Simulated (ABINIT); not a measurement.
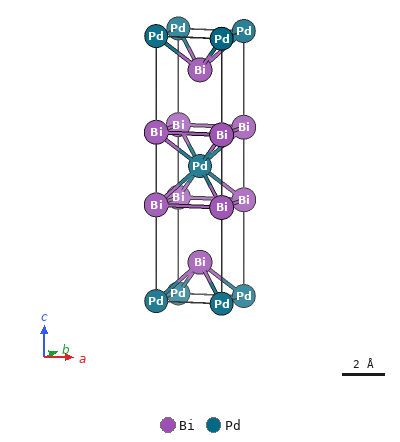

**Figure 1.** The input geometry (ball-and-stick view of the cell 2 times as large as that of the calculation, set on its symmetry axes, seen slightly off an axis). An atom can appear more than once, as a periodic image.

## Optical-spectrum calculation of Bi2Pd (part 1 of 2)

- system: Bi2Pd (3 atoms in the cell)
- method: Kohn-Sham DFT of a periodic cell, PBEsol, PseudoDojo NC SR PBEsol v0.4.1 standard, no spin polarisation (ABINIT 10.8.3)

The structure derives from an entry of the Crystallography Open Database.

Output:
```
.Version 10.8.3 of ABINIT
 DATASET    1 : space group I4/m m m (#139); Bravais tI (body-center tetrag.)
================================================================================
 Values of the parameters that define the memory need for DATASET  1.
     intxc =       0    ionmov =       0      iscf =       7    lmnmax =       6
     lnmax =       6     mgfft =      72  mpssoang =       3    mqgrid =    3001
     natom =       3  nloc_mem =       1    nspden =       1   nspinor =       1
    nsppol =       1      nsym =      16    n1xccc =    2501    ntypat =       2
    occopt =       3   xclevel =       2
       mpw =        5370          nfft =      373248          nkpt =         163
================================================================================
================================================================================

 DATASET    2 : space group I4/m m m (#139); Bravais tI (body-center tetrag.)
================================================================================
 Values of the parameters that define the memory need for DATASET  2.
     intxc =       0    ionmov =       0      iscf =      -3    lmnmax =       6
     lnmax =       6     mgfft =      72  mpssoang =       3    mqgrid =    3001
     natom =       3  nloc_mem =       1    nspden =       1   nspinor =       1
    nsppol =       1      nsym =      16    n1xccc =    2501    ntypat =       2
    occopt =       3   xclevel =       2
       mpw =        5370          nfft =      373248          nkpt =         163
================================================================================
================================================================================

 DATASET    3 : space group I4/m m m (#139); Bravais tI (body-center tetrag.)
================================================================================
 Values of the parameters that define the memory need for DATASET  3.
     intxc =       0    ionmov =       0      iscf =       7    lmnmax =       6
     lnmax =       6     mgfft =      72  mpssoang =       3    mqgrid =    3001
     natom =       3  nloc_mem =       1    nspden =       1   nspinor =       1
    nsppol =       1      nsym =      16    n1xccc =    2501    ntypat =       2
    occopt =       3   xclevel =       2
       mpw =        5370          nfft =      373248          nkpt =         163
================================================================================
================================================================================

--------------------------------------------------------------------------------
------------- Echo of variables that govern the present computation ------------
--------------------------------------------------------------------------------
 -outvars: echo values of preprocessed input variables --------
            acell      1.3063885168E+01  1.3063885168E+01  1.3063885168E+01 Bohr
              amu      2.08980370E+02  1.06420000E+02
             ecut      3.70000000E+01 Hartree
           getden1          0
           getden2          1
           getden3          0
           getwfk1          0
           getwfk2          0
           getwfk3          2
             iscf1          7
             iscf2         -3
             iscf3          7
                       outvar_i_n : Printing only first  50 k-points.
              ixc     -116133
           jdtset        1    2    3
                       outvar_i_n : Printing only first  50 k-points.
         kptrlatt       12    0    0      0   12    0      0    0   12
          kptrlen      7.62391108E+01
            natom           3
            nband1         29
            nband2         40
            nband3         36
           nbdbuf1          0
           nbdbuf2          4
           nbdbuf3          0
           ndtset           3
            ngfft          72      72      72
             nkpt         163
            nstep1         80
            nstep2        120
            nstep3         80
             nsym          16
           ntypat           2
                       prtocc : prtvol=0, do not print more k-points.
                       prtocc : prtvol=0, do not print more k-points.
                       prtocc : prtvol=0, do not print more k-points.
           occopt           3
        optdriver1          0
        optdriver2          0
        optdriver3          8
           prtden1          1
           prtden2          0
           prtden3          1
        prtebands           0
           prteig           0
           prtevk1          0
           prtevk2          0
           prtevk3          1
            prtwf1          0
            prtwf2          1
            prtwf3          1
            rprim     -2.4316117100E-01  2.4316117100E-01  9.3901293380E-01
                       2.4316117100E-01 -2.4316117100E-01  9.3901293380E-01
                       2.4316117100E-01  2.4316117100E-01 -9.3901293380E-01
          spgroup         139
           tolvrs1     1.00000000E-12
           tolvrs2     0.00000000E+00
           tolvrs3     0.00000000E+00
           tolwfr1     0.00000000E+00
           tolwfr2     1.00000000E-12
           tolwfr3     0.00000000E+00
           tsmear      3.67493222E-03 Hartree
            typat      1  1  2
         wfk_task1          0
         wfk_task2          0
         wfk_task3          7
                       outvars : Printing only first  50 k-points.
           xangst      1.0967297586E-16 -8.9966247085E-17  8.2701709945E+00
                      -8.9034077800E-19  1.2120391869E-17  4.7128289969E+00
                       0.0000000000E+00  0.0000000000E+00  0.0000000000E+00
            xcart      2.0725188779E-16 -1.7001156757E-16  1.5628358194E+01
                      -1.6825002291E-18  2.2904221171E-17  8.9059560824E+00
                       0.0000000000E+00  0.0000000000E+00  0.0000000000E+00
             xred      6.3700000000E-01  6.3700000000E-01  5.8616088009E-18
                       3.6300000000E-01  3.6300000000E-01  3.3402888457E-18
                       0.0000000000E+00  0.0000000000E+00  0.0000000000E+00
            znucl       83.00000   46.00000

================================================================================

 chkinp: Checking input parameters for consistency, jdtset=   1.

 chkinp: Checking input parameters for consistency, jdtset=   2.

 chkinp: Checking input parameters for consistency, jdtset=   3.

================================================================================
== DATASET  1 ==================================================================

--- !DatasetInfo
iteration_state: {dtset: 1, }
dimensions: {natom: 3, nkpt: 163, mband: 29, nsppol: 1, nspinor: 1, nspden: 1, mpw: 5370, }
cutoff_energies: {ecut:  37.0, pawecutdg:  -1.0, }
electrons: {nelect:   4.80000000E+01, charge:   0.00000000E+00, occopt:   3.00000000E+00, tsmear:   3.67493222E-03, }
meta: {optdriver: 0, ionmov: 0, optcell: 0, iscf: 7, paral_kgb: 0, }
...

 Real(R)+Recip(G) space primitive vectors, cartesian coordinates (Bohr,Bohr^-1):
 R(1)= -3.1766296  3.1766296 12.2671571  G(1)=  0.0000000  0.1573995  0.0407592
 R(2)=  3.1766296 -3.1766296 12.2671571  G(2)=  0.1573995  0.0000000  0.0407592
 R(3)=  3.1766296  3.1766296-12.2671571  G(3)=  0.1573995  0.1573995  0.0000000
 Unit cell volume ucvol=  4.9515034E+02 bohr^3
 Angles (23,13,12)=  1.51853619E+02  1.51853619E+02  4.02271064E+01 degrees

 getcut: wavevector=  0.0000  0.0000  0.0000  ngfft=  72  72  72
         ecut(hartree)=     37.000   => boxcut(ratio)=   2.01326

--- Pseudopotential description ------------------------------------------------
- pspini: atom type   1  psp file is ./Bi.upf
  83.00000  15.00000  180301                  znucl, zion, pspdat
12 -116133 2 -1 1472                          pspcod,pspxc,lmax,lloc,mmax
     nproj     2     2     2

- pspini: atom type   2  psp file is ./Pd.upf
  46.00000  18.00000  180301                  znucl, zion, pspdat
12 -116133 2 -1 1238                          pspcod,pspxc,lmax,lloc,mmax
     nproj     2     2     2

   5.37475985E+03                                ecore*ucvol(ha*bohr**3)
--------------------------------------------------------------------------------

================================================================================

--- !BeginCycle
iteration_state: {dtset: 1, }
solver: {iscf: 7, nstep: 80, nline: 4, wfoptalg: 0, }
tolerances: {tolvrs: 1.00E-12, }
...

     iter   Etot(hartree)      deltaE(h)  residm     vres2
 ETOT  1  -296.79825930506    -2.968E+02 1.575E-01 5.605E+04
 ETOT  2  -296.12989278477     6.684E-01 5.656E-02 9.576E+04
 ETOT  3  -298.37214910496    -2.242E+00 3.722E-02 1.678E+04
 ETOT  4  -298.59332299175    -2.212E-01 1.941E-02 6.755E+03
 ETOT  5  -298.67486929279    -8.155E-02 4.425E-03 3.056E+03
 ETOT  6  -298.74327401253    -6.840E-02 3.760E-03 1.388E+01
 ETOT  7  -298.74345102626    -1.770E-04 1.578E-03 7.993E+00
 ETOT  8  -298.74363974843    -1.887E-04 1.524E-03 4.236E-01
 ETOT  9  -298.74364946643    -9.718E-06 1.008E-03 2.714E-02
 ETOT 10  -298.74365002186    -5.554E-07 8.556E-04 1.433E-03
 ETOT 11  -298.74365005255    -3.069E-08 1.226E-03 8.022E-05
 ETOT 12  -298.74365005442    -1.873E-09 6.560E-04 7.903E-09
 ETOT 13  -298.74365005441     8.640E-12 6.817E-04 2.706E-09
 ETOT 14  -298.74365005442    -8.129E-12 1.995E-04 5.478E-13

 At SCF step   14       vres2   =  5.48E-13 < tolvrs=  1.00E-12 =>converged.

 Cartesian components of stress tensor (hartree/bohr^3)
  sigma(1 1)=  3.61984226E-05  sigma(3 2)=  0.00000000E+00
  sigma(2 2)=  3.61984226E-05  sigma(3 1)=  0.00000000E+00
  sigma(3 3)=  5.16992147E-05  sigma(2 1)=  0.00000000E+00

--- !ResultsGS
iteration_state: {dtset: 1, }
comment   : Summary of ground state results
lattice_vectors:
- [ -3.1766296,   3.1766296,  12.2671571, ]
- [  3.1766296,  -3.1766296,  12.2671571, ]
- [  3.1766296,   3.1766296, -12.2671571, ]
lattice_lengths: [  13.06389,   13.06389,   13.06389, ]
lattice_angles: [151.854, 151.854,  40.227, ] # degrees, (23, 13, 12)
lattice_volume:   4.9515034E+02
convergence: {deltae: -8.129E-12, res2:  5.478E-13, residm:  1.995E-04, diffor: null, }
etotal    :  -2.98743650E+02
entropy   :   0.00000000E+00
fermie    :   3.02315404E-01
cartesian_stress_tensor: # hartree/bohr^3
- [  3.61984226E-05,   0.00000000E+00,   0.00000000E+00, ]
- [  0.00000000E+00,   3.61984226E-05,   0.00000000E+00, ]
- [  0.00000000E+00,   0.00000000E+00,   5.16992147E-05, ]
pressure_GPa:  -1.2170E+00
xred      :
- [  6.3700E-01,   6.3700E-01,   5.8616E-18, Bi]
- [  3.6300E-01,   3.6300E-01,   3.3403E-18, Bi]
- [  0.0000E+00,   0.0000E+00,   0.0000E+00, Pd]
cartesian_forces: # hartree/bohr
- [ -3.75610395E-19,  -5.20170684E-19,  -1.66101350E-03, ]
- [  2.31050105E-19,   5.20170684E-19,   1.66101350E-03, ]
- [  1.44560290E-19,  -4.96665335E-31,  -1.28613483E-31, ]
force_length_stats: {min:   1.44560290E-19, max:   1.66101350E-03, mean:   1.10734233E-03, }
...

 Integrated electronic density in atomic spheres:
 ------------------------------------------------
 Atom  Sphere_radius  Integrated_density
    1        2.00000         10.71384435
    2        2.00000         10.71384435
    3        2.00000         15.29075405
================================================================================

 ----iterations are completed or convergence reached----

 Mean square residual over all n,k,spin=   15.993E-08; max=  19.945E-05
 reduced coordinates (array xred) for    3 atoms
       0.637000000000      0.637000000000      0.000000000000
       0.363000000000      0.363000000000      0.000000000000
       0.000000000000      0.000000000000      0.000000000000
 rms dE/dt=  1.6637E-02; max dE/dt=  2.0376E-02; dE/dt below (all hartree)
    1       0.020375913581      0.020375913581     -0.020375913581
    2      -0.020375913581     -0.020375913581      0.020375913581
    3       0.000000000000      0.000000000000      0.000000000000

 cartesian coordinates (angstrom) at end:
    1      0.00000000000000    -0.00000000000000     8.27017099454717
    2     -0.00000000000000     0.00000000000000     4.71282899689266
    3      0.00000000000000     0.00000000000000     0.00000000000000

 cartesian forces (hartree/bohr) at end:
    1     -0.00000000000000    -0.00000000000000    -0.00166101349738
    2      0.00000000000000     0.00000000000000     0.00166101349738
    3      0.00000000000000    -0.00000000000000    -0.00000000000000
 frms,max,avg= 7.8300927E-04 1.6610135E-03   0.000E+00  0.000E+00  0.000E+00 h/b
```

The ABINIT run behind this (3 atoms in its input) needed 14 min on 4 MPI ranks of Intel Xeon 6975P-C (Granite Rapids). The host was shared, so the time is rough.
